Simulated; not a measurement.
System: vacancy (removed N) in AlN.

The given structure:
```xyz
2
Lattice="0.0000 2.2016 2.2016 2.2016 0.0000 2.2016 2.2016 2.2016 0.0000" Properties=species:S:1:pos:R:3 pbc="T T T"
Al    0.0000    0.0000    0.0000
N     3.3024    3.3024    3.3024
```

Method: charge states of a point defect in a periodic supercell, each relaxed, energies over the elements' standard states with the Fermi level at the host's valence band top, point-charge and potential alignment terms added, no band filling term, levels over that top; plane waves with PAW datasets; energies extrapolated to zero smearing. Level: PBE, allowed.

```csv
setting,value
host atoms in supercell,32
wave cutoff,420 eV
k mesh,2×2×2
occupations,Gaussian
smearing width,0.01 eV
k shift,"(0.5, 0.5, 0.5) (mesh steps)"
start displacement,0.05 Å
defect kind,vacancy
removed element,N
defect place,"(0.75, 0.75, 0.75) (fraction of the host cell vector)"
host gap,3.312 eV
static dielectric xx yy zz,"(8.66, 8.66, 8.66)"
```

What does the calculation give for the formation energy of each charge state against the Fermi level?

The stable charge changes at 0.29 eV (+2/+1) and 3.23 eV (+1/0) above the valence band top. Of the charges run, the lowest is +2 at the valence band top, +1 at mid-gap and 0 at the conduction band bottom, 3.31 eV higher. With the Fermi level at mid-gap the formation energy is 3.9 eV against the elements' standard states.

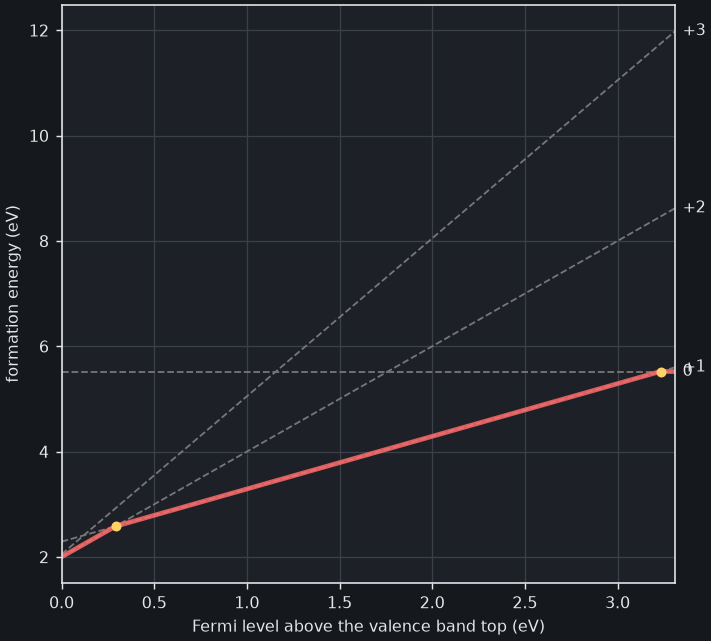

The thick line follows the lowest charge state; the axis spans the host's computed gap.

Note: a crossing between the sampled k points may be missed; charged cell in a neutralising background; coarse k mesh; fractional moment from partly filled bands; potential alignment in doubt; random start near the defect, other minima possible; small supercell.

Wall time of the runs: PBE single point (32 atoms), 1.1 s on 4 threads of AMD EPYC 9R45 (Zen 5); PBE relaxation (4 runs, 31 atoms), 21 to 87 s each on 4 threads of Arm Neoverse V1. Launch command: `dft run input.yaml --threads 4 --pin off --max-ram 10240MiB --backend cpu --events-out ev --progress --plain --runs-dir out`. Each time covers all that its run computed. The machines were shared, and the program was a development build.
